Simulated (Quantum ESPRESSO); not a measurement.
# A series of single points on ZrS2

System: ZrS2 (P-3m1, 3 atoms in the cell).
Method: Kohn-Sham DFT of a periodic cell, r2SCAN, SG15 PBE 1.2, no spin polarisation (Quantum ESPRESSO 7.5).

The 7 runs differ only in the geometry, by an even scaling of the cell at fixed fractional positions. The structure derives from a Materials Project entry.

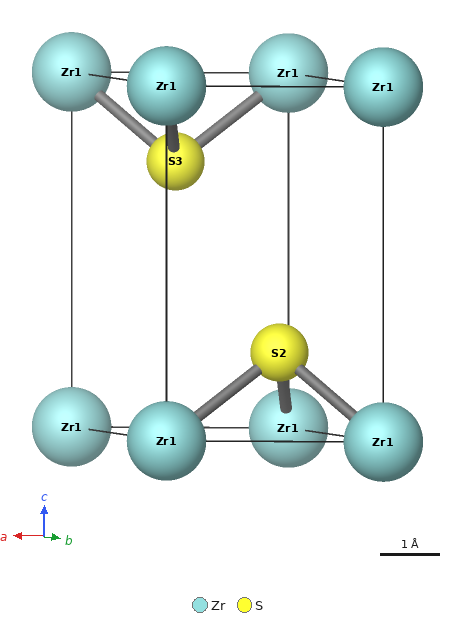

Figure 1. The structure of run 4 (ball-and-stick view of the cell of the calculation, seen at an oblique angle; atoms are numbered from 1 in the order of the input). An atom can appear more than once, as a periodic image.

### Input of run 4
```
&CONTROL
  calculation = 'scf'
  prefix = 'pwscf'
  outdir = './tmp'
  pseudo_dir = './pseudo'
  tstress = .true.
  disk_io = 'nowf'
/
&SYSTEM
  ibrav = 0
  nat = 3
  ntyp = 2
  ecutwfc = 66
  nbnd = 19
  input_dft = 'r2scan'
  occupations = 'smearing'
  smearing = 'fd'
  degauss = 0.00367493
  nosym = .true.
  nr1 = 48
  nr2 = 48
  nr3 = 72
/
&ELECTRONS
  conv_thr = 1d-08
  electron_maxstep = 120
  mixing_beta = 0.5
/
ATOMIC_SPECIES
Zr    91.2240 Zr_ONCV_PBE-1.2.upf
S     32.0600 S_ONCV_PBE-1.2.upf
CELL_PARAMETERS angstrom
   3.6913825498    0.0000000000    0.0000000000
  -1.8456912749    3.1968310632    0.0000000000
   0.0000000000    0.0000000000    6.0410770100
ATOMIC_POSITIONS crystal
Zr     0.0000000000    0.0000000000    0.0000000000
S      0.3333333333    0.6666666667    0.2379099700
S      0.6666666667    0.3333333333    0.7620900300
K_POINTS automatic
6 6 4 0 0 0
```

Command:
```bash
OMP_NUM_THREADS=1 mpirun -n 2 pw.x -nk 2 -in pw.in > pw.out
```

Run 5 differs from it as follows:
```diff
-   3.6913825498    0.0000000000    0.0000000000
-  -1.8456912749    3.1968310632    0.0000000000
-   0.0000000000    0.0000000000    6.0410770100
+   3.7158295043    0.0000000000    0.0000000000
+  -1.8579147522    3.2180027468    0.0000000000
+   0.0000000000    0.0000000000    6.0810853085
```

### Results, with one run withheld

```csv
run,volume per atom (Å³),"free energy per atom, from the lowest run given (meV)",pressure (GPa),gap on the mesh (eV)
1,22.337,28.26,6.57,1.36
2,22.813,12.23,4.15,1.38
3,23.288,3.02,1.96,1.40
4,23.763,0.00,−0.02,1.41
5,24.238,?,?,?
6,24.714,10.18,−3.43,1.43
7,25.189,22.37,−4.89,1.43
```

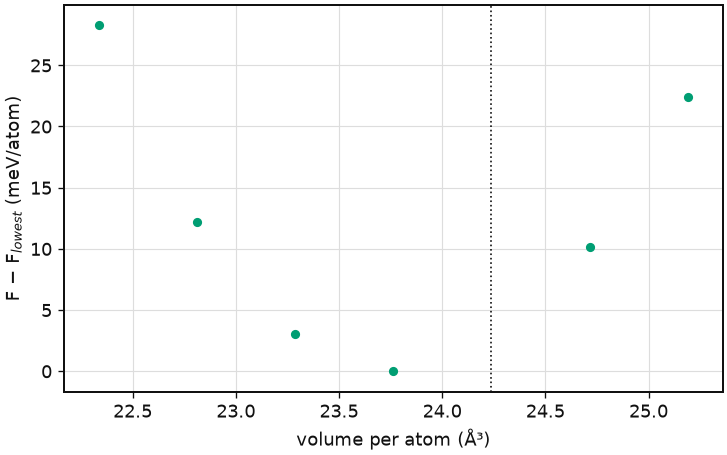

Figure 2. Free energy per atom of the runs given; the dotted line marks run 5.

Fit the runs given and predict run 5.

A cubic polynomial in V^(−2/3) (the Birch–Murnaghan form), fitted to the 6 runs given, misses them by at most 0.01 meV per atom. With x = V^(−2/3) − 0.12137 Å⁻², it reads F = 0.19315 + 915.73 x + 1.0712e+06 x² − 1.9537e+05 x³ (meV per atom). At run 5 it gives 2.55 meV per atom, and the run itself gives 2.56. The slope of the fit gives a pressure −dF/dV of −1.74 GPa there, and the run prints −1.81 GPa. The two needn't agree exactly: the fit is approximate, and the printed stress is taken on a finite basis. The fit has its minimum at 23.776 Å³ per atom, where V d²F/dV² gives 93.9 GPa. Cell shape and fractional positions are held, so this is the stiffness under even scaling; the relaxed bulk modulus wasn't computed and can be far lower in a crystal of layers, chains or molecules like this one. The gap on the mesh goes, without turning, from 1.36 eV in run 1 to 1.43 eV in run 7; run 5 has 1.42 eV. These are gaps of this functional on this mesh, which can miss the band edges; they aren't the measured gap.

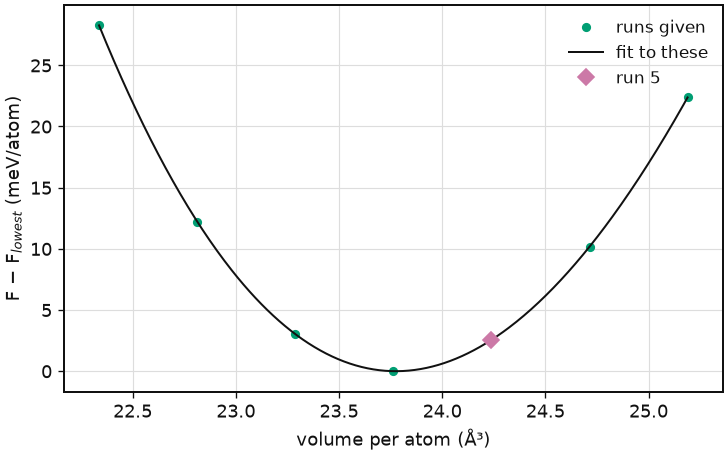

Figure 3. The fit and the withheld run.

### Some lines of the output (run 5)
```
[...]
     total energy              =    -136.11245568 Ry
     total energy              =    -136.16632907 Ry
     total energy              =    -136.21049332 Ry
     total energy              =    -136.21145697 Ry
     total energy              =    -136.21153796 Ry
     total energy              =    -136.21154223 Ry
     total energy              =    -136.21154258 Ry
     total energy              =    -136.21154254 Ry
     total energy              =    -136.21154259 Ry
     the Fermi energy is     6.6735 ev
!    total energy              =    -136.21154259 Ry
     The total energy is F=E-TS. E is the sum of the following terms:
     Computing stress (Cartesian axis) and pressure
          total   stress  (Ry/bohr**3)                   (kbar)     P=      -18.08
```

Notes: Further notes kept with the run: potentials made for another functional. Points of doubt noted for this run: potentials made for another functional.

Cost: 7 timed runs behind this (r2SCAN single point; inputs of 3 atoms) needed 4.6 to 5.5 min of wall time each (median 4.8 min), on 2 MPI ranks of Arm Neoverse V1. The hosts were shared, so the times are rough.
